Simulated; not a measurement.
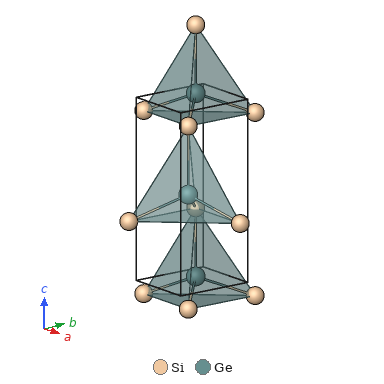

System: SiGe, space group P6_3mc (No. 186). The picture shows the cell.

Structure:
```
CELL_PARAMETERS angstrom
3.90445 0.00000 0.00000
-1.95223 3.38135 0.00000
0.00000 0.00000 6.45078
ATOMIC_POSITIONS crystal
Si 0.66667 0.33333 0.87461
Si 0.33333 0.66667 0.37461
Ge 0.66667 0.33333 0.50039
Ge 0.33333 0.66667 0.00039
```

Calculation: deformation of a crystal at fixed volume, lengths along the axis scaled against those across it, fractional coordinates fixed, by plane-wave density functional theory with PAW datasets, free energies less that of the undisturbed cell, pressure positive in compression; scalar-relativistic. Level: r2SCAN, no spin polarisation.

wave cutoff 500 eV; k mesh 12×12×6; occupations Gaussian; smearing width 0.05 eV; k shift (0, 0, 0) (mesh steps); start as given; path axial; axis direction (0, 0, 1) (Cartesian unit vector).

Predict the energy change, pressure and gap on the k mesh against relative axial ratio. The relative axial ratio takes the values 0.80, 0.85, 0.92, 0.96, 1.00, 1.05, 1.10, 1.20, 1.30.

The energy change is 575 meV/atom at relative axial ratio 0.80 and 486 meV/atom at 1.30; the lowest computed point is at relative axial ratio 1.00 (0 meV/atom). The pressure goes from 8.452 GPa at relative axial ratio 0.80 to 7.399 GPa at 1.30, not monotonically, with a low of 0.038 GPa at 1.00. The gap on the k mesh is closed at 5 of the 9 points and is largest, 0.661 eV, at 1.00.

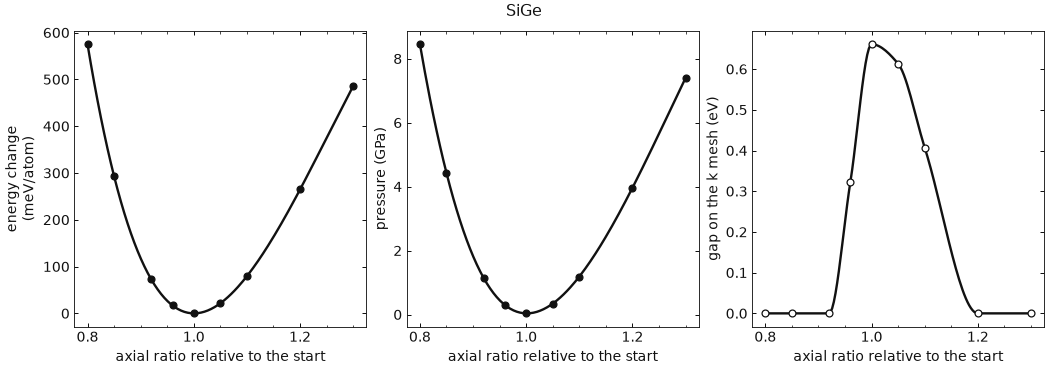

Keep in mind: gap closes along the scan on a mesh chosen for the insulator; reference crystal is not relaxed; the atomic fractions, and in a volume scan the shape, are frozen while scaling, which makes layered, chain and framework solids too stiff.

Time and hardware: 9 of the runs behind this (r2SCAN single point; inputs of 4 atoms) took 29 to 47 s of wall time each (median 33 s), on one thread of Arm Neoverse V2. Launch command: `dft run input.yaml --threads 1 --pin off --max-ram 2560MiB --backend cpu --events-out ev --progress --plain --runs-dir out`. The hosts were shared with other jobs. The program was a development build.
